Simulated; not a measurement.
## C₆F: single-point calculation (part 1 of 2)

System: C₆F (slab, 7 atoms in the cell).
Method: DFT PBEsol, scalar-relativistic, plane waves, PAW, spin-polarised.

The structure derives from an entry of the Crystallography Open Database. It belongs to a series of runs on one base structure; here: F lifted by +1.20 A from its best place. Figures and captions count atoms from 1; the log counts them from 0 in places.

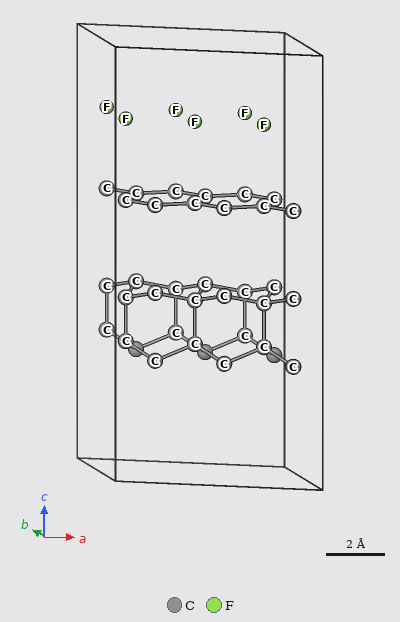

**Figure 1.** The input geometry (ball-and-stick view of the 3 × 2 repeat of the cell, with the vacuum cut short, seen slightly off an axis).

Results in brief

| quantity | value |
| --- | --- |
| outcome | converged |
| electrons treated | 31 |
| free energy | −2273.3399 eV |
| work function, top face | 10.25 eV |
| work function, bottom face | 6.07 eV |
| Fermi energy | −1.795 eV |
| gap on the k-point mesh | none (metallic) |
| net moment of the cell | 0.97 μB |
| integrated absolute moment | 2.01 μB |
| work function (upper face) | 10.25 eV |
| largest force (length of the vector) | 6.900 eV/Å |
| hardware | 1 thread of Intel Xeon (Granite Rapids), 12 GiB of memory available, shared host |
| wall time | 14 s |
| peak memory | 0.42 GiB |

Notes

The program warns: the exchange-correlation potential is rough where the density is thin.

Input
```yaml
crystal:
  lattice:
    - [2.4988149586, 0.0, 0.0]
    - [-1.2494074793, 2.1640372335, 0.0]
    - [0.0, 0.0, 23.6834504413]
  atoms:
    - { symbol: C, position: [0.6666666667, 0.3333333333, 0.3589004069] }
    - { symbol: C, position: [0.3333333333, 0.6666666667, 0.3809670719] }
    - { symbol: C, position: [0.3333333333, 0.6666666667, 0.4467430902] }
    - { symbol: C, position: [0.6666666667, 0.3333333333, 0.4607173673] }
    - { symbol: C, position: [0.6666666667, 0.3333333333, 0.59259206] }
    - { symbol: C, position: [0.3333333333, 0.6666666667, 0.5927782698] }
    - { symbol: F, position: [0.3333333333, 0.6666666667, 0.7148635907], spin: 1.0 }
basis:
  ecutwfc: 420
kpoints:
  mp_grid: { grid: [12, 12, 1] }
hamiltonian:
  xc: pbesol
scf:
  occupations: { method: gaussian, width: 0.05 }
output:
  forces: true
  stress: true
  eigenvalues: true
  populations: true
  write_density: true
  write_potential: true
  elf: true
  volumetric_format: npy
magnetization:
  spin_polarized: true
efield:
  axis: 3
  dipole_correction: true
  ramp_width: 0.04
```

Launch command:
```bash
dft run input.yaml --threads 1 --pin off --max-ram 2560MiB --backend cpu --events-out ev --progress --plain --runs-dir out
```

Log
```
Engine: dft, x86_64-unknown-linux-gnu
Pseudopotentials: kind: paw
Pseudopotential: C, paw, valence charge 4, recommended cutoff 420 eV (normal), C.paw
Pseudopotential: F, paw, valence charge 7, recommended cutoff 420 eV (normal), F.paw
Functional definition: PBEsol
  exchange = pbesol_x
  correlation = pbesol_c
Crystal: 7 atoms, lattice volume = 128.069 Å³
Basis set: ecut = 420 eV, 2473 PW (Γ), exchange–correlation on 36×36×320 points (8 copies of the dense FFT grid, shifted against one another)
Bands: 23, of which v1, the nominal top of the filled ones, is band 16 counted from 1 (15 counted from 0)
Symmetry: 6 space group operations
k-points: 19 of 144 (time reversal used)
Non-local potential: C, projectors of the file, l = 0: 2, l = 1: 2, l = 2: 1
Non-local potential: F, projectors of the file, l = 0: 2, l = 1: 2, l = 2: 1
PAW form: soft (Blöchl's): semilocal exchange-correlation on the pseudo side does not see the compensation charge
PAW frozen core: C, regenerated for the run's functional, and the local potential with it (the file was generated under x = pbe(κ = 0.804, μ = 0.2195149727645171), c = pbe(β = 0.06672455060314922))
PAW frozen core: F, regenerated for the run's functional, and the local potential with it (the file was generated under x = pbe(κ = 0.804, μ = 0.2195149727645171), c = pbe(β = 0.06672455060314922))
PAW one-centre angular grid: C, 110 points (default); XC on 64 Gauss nodes
PAW one-centre angular grid: F, 110 points (default); XC on 64 Gauss nodes
Starting moments: Σ|m| = 1 μB on 1 of 7 sites
Initial wavefunctions: pseudopotential atomic-orbital guess
Functional: x = pbesol(κ = 0.804, μ = 0.12345679012345678), c = pbesol(β = 0.046)
SCF iter   1: F=—  HF=-2275.563934 eV  |F-HF|=—  |Δ(HF+E_count)|=         —  Δρ=6.42e-2 (↑3.70e-2 ↓6.42e-2)  dr2=4.50e1  dr2_m=7.66e-1  M=0.171 μB ∫|m|=0.235 μB  β_m=0.30  ethr=3.10e-3  p=0.000 e·Å  D=1.04e-7 V/Å  ΔV_dip=-0.00 eV  dr2_dipole=2.30e1  V_vac-E_F(+/−)=8.99/8.99 eV  ⟨swp⟩=8.6  Hψ=5286  notcnv=0  defer=7
efield: sawtooth ramp at fractional position 0.0169 (placed from the atoms, in the widest stretch of the axis that holds none; the zero of the levels goes with the place), width 0.0400; the density the first Hamiltonian is built on has a dipole p = 0.000 e·Å; the dipole correction subtracts the counter field D = 1.04e-7 V/Å, which shifts the + side's vacuum level by -0.00 eV against the − side's; the planar-averaged density in the ramp window peaks in size at 4.2e-7 e/Å³
preconditioner: auto → LDOS  [metal: Δε(μ)=0.026 eV  Ē_g=15.448 eV  σ=0.050 eV  W_gap=0.27  n_scr=16 (ndim 8)  ℏωp=18.3 eV  f_vac=0.518  D(μ)=4.20/eV (n_scr^D=18)]
spin=Collinear: LDOS preconditioning applied to the charge; magnetization (m = ρ↑ − ρ↓) channel mixes plain (no charge-response kernel on spin).
SCF iter   2: F=—  HF=-2274.349695 eV  |F-HF|=—  |Δ(HF+E_count)|=    1.21e0  Δρ=4.46e-2 (↑2.66e-2 ↓4.46e-2)  dr2=2.91e1  dr2_m=2.37e-1  M=0.313 μB ∫|m|=0.348 μB  β_m=0.30  ethr=3.10e-3  p=-0.032 e·Å  D=-4.48e-2 V/Å  ΔV_dip=1.06 eV  dr2_dipole=1.53e1  V_vac-E_F(+/−)=9.58/8.52 eV  ⟨swp⟩=2.6  Hψ=1844  notcnv=0  defer=85  κ⁻¹=1.0e0(r=1)
SCF iter   3: F=—  HF=-2273.336438 eV  |F-HF|=—  |Δ(HF+E_count)|=    1.01e0  Δρ=2.62e-2 (↑2.61e-2 ↓2.62e-2)  dr2=1.66e0  dr2_m=2.84e-1  M=0.971 μB ∫|m|=0.998 μB  β_m=1.00  ethr=3.10e-3  p=-0.147 e·Å  D=-2.08e-1 V/Å  ΔV_dip=4.93 eV  dr2_dipole=3.32e-1  V_vac-E_F(+/−)=11.09/6.16 eV  ⟨swp⟩=5.1  Hψ=2374  notcnv=0  defer=99  κ⁻¹=2.3e-3(r=2)
SCF iter   4: F=—  HF=-2273.089379 eV  |F-HF|=—  |Δ(HF+E_count)|=   2.47e-1  Δρ=1.10e-2 (↑7.33e-3 ↓1.10e-2)  dr2=4.59e-1  dr2_m=5.77e-2  M=0.978 μB ∫|m|=1.010 μB  β_m=1.00  ethr=3.10e-3  p=-0.120 e·Å  D=-1.70e-1 V/Å  ΔV_dip=4.03 eV  dr2_dipole=6.80e-2  V_vac-E_F(+/−)=10.55/6.52 eV  ⟨swp⟩=2.8  Hψ=1886  notcnv=0  defer=96  κ⁻¹=1.5e-3(r=3)
SCF iter   5: F=—  HF=-2273.147034 eV  |F-HF|=—  |Δ(HF+E_count)|=   5.77e-2  Δρ=6.03e-3 (↑4.62e-3 ↓6.03e-3)  dr2=2.92e-1  dr2_m=2.90e-3  M=0.966 μB ∫|m|=0.996 μB  β_m=1.20  ethr=1.48e-3  p=-0.119 e·Å  D=-1.69e-1 V/Å  ΔV_dip=3.99 eV  dr2_dipole=1.40e-1  V_vac-E_F(+/−)=10.46/6.47 eV  ⟨swp⟩=1.5  Hψ=818  notcnv=0  defer=96
Mixer restart at iter 5: flushing history
spin-set hold released at iteration 5 (site moments contracting): the magnetisation degrees of freedom join the quasi-Newton model from the next iteration; the mixer history was flushed
SCF iter   6: F=—  HF=-2273.203068 eV  |F-HF|=—  |Δ(HF+E_count)|=   5.60e-2  Δρ=4.03e-3 (↑3.77e-3 ↓4.03e-3)  dr2=1.64e-1  dr2_m=7.97e-5  M=0.962 μB ∫|m|=0.991 μB  β_m=0.50  ethr=9.42e-4  p=-0.120 e·Å  D=-1.70e-1 V/Å  ΔV_dip=4.03 eV  dr2_dipole=6.82e-2  V_vac-E_F(+/−)=10.43/6.40 eV  ⟨swp⟩=2.1  Hψ=1257  notcnv=0  defer=97
density mixer auto → msr1: a metal under ldos (density of states about μ 1.13 of a free-electron gas's, 16 screened modes)
SCF iter   7: F=—  HF=-2273.264374 eV  |F-HF|=—  |Δ(HF+E_count)|=   6.13e-2  Δρ=2.67e-3 (↑2.67e-3 ↓2.43e-3)  dr2=1.19e-1  dr2_m=7.72e-4  M=0.950 μB ∫|m|=0.987 μB  β_m=0.55  ethr=5.30e-4  p=-0.125 e·Å  D=-1.76e-1 V/Å  ΔV_dip=4.17 eV  dr2_dipole=6.00e-2  V_vac-E_F(+/−)=10.38/6.21 eV  ⟨swp⟩=2.6  Hψ=1188  notcnv=0  defer=101
SCF iter   8: F=—  HF=-2273.264947 eV  |F-HF|=—  |Δ(HF+E_count)|=   5.73e-4  Δρ=1.72e-3 (↑1.72e-3 ↓1.67e-3)  dr2=2.44e-2  dr2_m=2.08e-3  M=0.939 μB ∫|m|=0.983 μB  β_m=0.77  ethr=3.84e-4  p=-0.127 e·Å  D=-1.79e-1 V/Å  ΔV_dip=4.24 eV  dr2_dipole=5.77e-4  V_vac-E_F(+/−)=10.35/6.11 eV  ⟨swp⟩=2.1  Hψ=1173  notcnv=0  defer=100
SCF iter   9: F=—  HF=-2273.267507 eV  |F-HF|=—  |Δ(HF+E_count)|=   2.56e-3  Δρ=1.20e-3 (↑1.20e-3 ↓1.12e-3)  dr2=5.84e-3  dr2_m=1.16e-3  M=0.965 μB ∫|m|=1.032 μB  β_m=0.89  ethr=7.88e-5  p=-0.127 e·Å  D=-1.79e-1 V/Å  ΔV_dip=4.24 eV  dr2_dipole=1.51e-3  V_vac-E_F(+/−)=10.33/6.09 eV  ⟨swp⟩=2.6  Hψ=1012  notcnv=0  defer=100
SCF iter  10: F=—  HF=-2273.271232 eV  |F-HF|=—  |Δ(HF+E_count)|=   3.73e-3  Δρ=1.72e-3 (↑1.72e-3 ↓1.36e-3)  dr2=3.70e-3  dr2_m=2.60e-3  M=0.972 μB ∫|m|=1.130 μB  β_m=0.62  ethr=1.88e-5  p=-0.128 e·Å  D=-1.81e-1 V/Å  ΔV_dip=4.28 eV  dr2_dipole=1.94e-3  V_vac-E_F(+/−)=10.29/6.01 eV  ⟨swp⟩=2.1  Hψ=1530  notcnv=0  defer=100
SCF iter  11: F=-2273.284192 eV  HF=-2273.280538 eV  |F-HF|=3.65e-3  |Δ(HF+E_count)|=   9.31e-3  Δρ=2.48e-3 (↑1.98e-3 ↓2.48e-3)  dr2=2.20e-3  dr2_m=5.78e-3  M=0.972 μB ∫|m|=1.291 μB  β_m=0.65  ethr=1.19e-5  p=-0.128 e·Å  D=-1.80e-1 V/Å  ΔV_dip=4.27 eV  dr2_dipole=1.27e-4  V_vac-E_F(+/−)=10.28/6.01 eV  ⟨swp⟩=2.0  Hψ=1491  notcnv=0  defer=100
SCF iter  12: F=-2273.296038 eV  HF=-2273.296554 eV  |F-HF|=5.16e-4  |Δ(HF+E_count)|=   1.60e-2  Δρ=3.14e-3 (↑2.30e-3 ↓3.14e-3)  dr2=8.34e-3  dr2_m=8.38e-3  M=0.972 μB ∫|m|=1.483 μB  β_m=0.73  ethr=7.09e-6  p=-0.127 e·Å  D=-1.80e-1 V/Å  ΔV_dip=4.25 eV  dr2_dipole=1.03e-3  V_vac-E_F(+/−)=10.25/6.00 eV  ⟨swp⟩=2.7  Hψ=1745  notcnv=0  defer=99
SCF iter  13: F=-2273.312253 eV  HF=-2273.328271 eV  |F-HF|=1.60e-2  |Δ(HF+E_count)|=   3.17e-2  Δρ=3.10e-3 (↑1.57e-3 ↓3.10e-3)  dr2=1.95e-2  dr2_m=5.75e-3  M=0.972 μB ∫|m|=1.784 μB  β_m=0.94  ethr=7.09e-6  p=-0.127 e·Å  D=-1.80e-1 V/Å  ΔV_dip=4.26 eV  dr2_dipole=3.28e-3  V_vac-E_F(+/−)=10.28/6.02 eV  ⟨swp⟩=3.3  Hψ=2059  notcnv=0  defer=101
SCF iter  14: F=-2273.285081 eV  HF=-2273.282840 eV  |F-HF|=2.24e-3  |Δ(HF+E_count)|=   4.54e-2  Δρ=2.58e-3 (↑2.58e-3 ↓1.85e-3)  dr2=3.33e-3  dr2_m=5.68e-3  M=0.972 μB ∫|m|=1.310 μB  β_m=0.94  ethr=7.09e-6  p=-0.129 e·Å  D=-1.82e-1 V/Å  ΔV_dip=4.32 eV  dr2_dipole=3.25e-4  V_vac-E_F(+/−)=10.27/5.95 eV  ⟨swp⟩=3.3  Hψ=2203  notcnv=0  defer=101  recentre
SCF iter  15: F=-2273.321988 eV  HF=-2273.336007 eV  |F-HF|=1.40e-2  |Δ(HF+E_count)|=   5.32e-2  Δρ=2.12e-3 (↑9.96e-4 ↓2.12e-3)  dr2=1.48e-2  dr2_m=2.59e-3  M=0.972 μB ∫|m|=1.880 μB  β_m=0.97  ethr=7.09e-6  p=-0.127 e·Å  D=-1.80e-1 V/Å  ΔV_dip=4.26 eV  dr2_dipole=2.31e-3  V_vac-E_F(+/−)=10.29/6.03 eV  ⟨swp⟩=3.6  Hψ=2517  notcnv=0  defer=99
SCF iter  16: F=-2273.330164 eV  HF=-2273.333104 eV  |F-HF|=2.94e-3  |Δ(HF+E_count)|=   2.90e-3  Δρ=2.14e-3 (↑1.02e-3 ↓2.14e-3)  dr2=5.65e-3  dr2_m=2.75e-3  M=0.972 μB ∫|m|=1.842 μB  β_m=0.68  ethr=7.09e-6  p=-0.124 e·Å  D=-1.76e-1 V/Å  ΔV_dip=4.16 eV  dr2_dipole=5.74e-4  V_vac-E_F(+/−)=10.24/6.07 eV  ⟨swp⟩=2.3  Hψ=1304  notcnv=0  defer=99
SCF iter  17: F=-2273.335848 eV  HF=-2273.339852 eV  |F-HF|=4.00e-3  |Δ(HF+E_count)|=   6.75e-3  Δρ=7.76e-4 (↑2.59e-4 ↓7.76e-4)  dr2=3.47e-3  dr2_m=2.70e-4  M=0.972 μB ∫|m|=1.995 μB  β_m=0.91  ethr=7.09e-6  p=-0.126 e·Å  D=-1.78e-1 V/Å  ΔV_dip=4.23 eV  dr2_dipole=9.03e-4  V_vac-E_F(+/−)=10.28/6.06 eV  ⟨swp⟩=2.8  Hψ=1698  notcnv=0  defer=99
SCF iter  18: F=-2273.338966 eV  HF=-2273.339049 eV  |F-HF|=8.31e-5  |Δ(HF+E_count)|=   8.02e-4  Δρ=5.97e-4 (↑5.97e-4 ↓4.90e-4)  dr2=4.33e-4  dr2_m=3.29e-4  M=0.972 μB ∫|m|=2.060 μB  β_m=0.81  ethr=7.09e-6  p=-0.124 e·Å  D=-1.76e-1 V/Å  ΔV_dip=4.16 eV  dr2_dipole=5.92e-6  V_vac-E_F(+/−)=10.26/6.10 eV  ⟨swp⟩=2.2  Hψ=1483  notcnv=0  defer=99
SCF iter  19: F=-2273.339729 eV  HF=-2273.339691 eV  |F-HF|=3.78e-5  |Δ(HF+E_count)|=   6.42e-4  Δρ=2.89e-4 (↑1.98e-4 ↓2.89e-4)  dr2=3.88e-5  dr2_m=6.74e-5  M=0.972 μB ∫|m|=1.986 μB  β_m=0.90  ethr=1.40e-6  p=-0.125 e·Å  D=-1.77e-1 V/Å  ΔV_dip=4.18 eV  dr2_dipole=7.30e-7  V_vac-E_F(+/−)=10.25/6.07 eV  ⟨swp⟩=3.0  Hψ=2049  notcnv=0  defer=99
SCF iter  20: F=-2273.339844 eV  HF=-2273.339838 eV  |F-HF|=5.91e-6  |Δ(HF+E_count)|=   1.47e-4  Δρ=8.95e-5 (↑8.95e-5 ↓8.03e-5)  dr2=2.36e-6  dr2_m=8.30e-6  M=0.972 μB ∫|m|=2.016 μB  β_m=0.85  ethr=1.25e-7  p=-0.125 e·Å  D=-1.76e-1 V/Å  ΔV_dip=4.17 eV  dr2_dipole=8.94e-7  V_vac-E_F(+/−)=10.25/6.08 eV  ⟨swp⟩=3.1  Hψ=1839  notcnv=0  defer=99
SCF iter  21: F=-2273.339856 eV  HF=-2273.339856 eV  |F-HF|=3.62e-7  |Δ(HF+E_count)|=   1.82e-5  Δρ=4.72e-5 (↑2.56e-5 ↓4.72e-5)  dr2=2.17e-6  dr2_m=1.51e-6  M=0.972 μB ∫|m|=2.005 μB  β_m=0.83  ethr=7.61e-9  p=-0.125 e·Å  D=-1.76e-1 V/Å  ΔV_dip=4.18 eV  dr2_dipole=1.08e-8  V_vac-E_F(+/−)=10.25/6.07 eV  ⟨swp⟩=3.7  Hψ=2056  notcnv=0  defer=99
SCF iter  22: F=-2273.339859 eV  HF=-2273.339859 eV  |F-HF|=9.39e-8  |Δ(HF+E_count)|=   3.17e-6  Δρ=1.30e-5 (↑5.58e-6 ↓1.30e-5)  dr2=2.20e-7  dr2_m=9.60e-8  M=0.972 μB ∫|m|=2.008 μB  β_m=0.81  ethr=7.00e-9  p=-0.125 e·Å  D=-1.76e-1 V/Å  ΔV_dip=4.18 eV  dr2_dipole=4.27e-9  V_vac-E_F(+/−)=10.25/6.07 eV  ⟨swp⟩=2.1  Hψ=1346  notcnv=0  defer=99
SCF iter  23: F=-2273.339860 eV  HF=-2273.339860 eV  |F-HF|=1.72e-8  |Δ(HF+E_count)|=   1.83e-7  Δρ=1.84e-6 (↑5.65e-7 ↓1.84e-6)  dr2=1.47e-8  dr2_m=1.19e-9  M=0.972 μB ∫|m|=2.008 μB  ethr=3.23e-10  p=-0.125 e·Å  D=-1.76e-1 V/Å  ΔV_dip=4.18 eV  dr2_dipole=5.10e-9  V_vac-E_F(+/−)=10.25/6.07 eV  ⟨swp⟩=23.7  Hψ=9238  notcnv=0
SCF 1 converged in 23 iterations: F = -2273.339860 eV  dr2 = 1.47e-8
  greatest PAW one-centre occupation: 0.942 electrons in one spin orbital (limit 2), on the F atom at site 6 (counted from 0), in its partial waves of l = 0
```
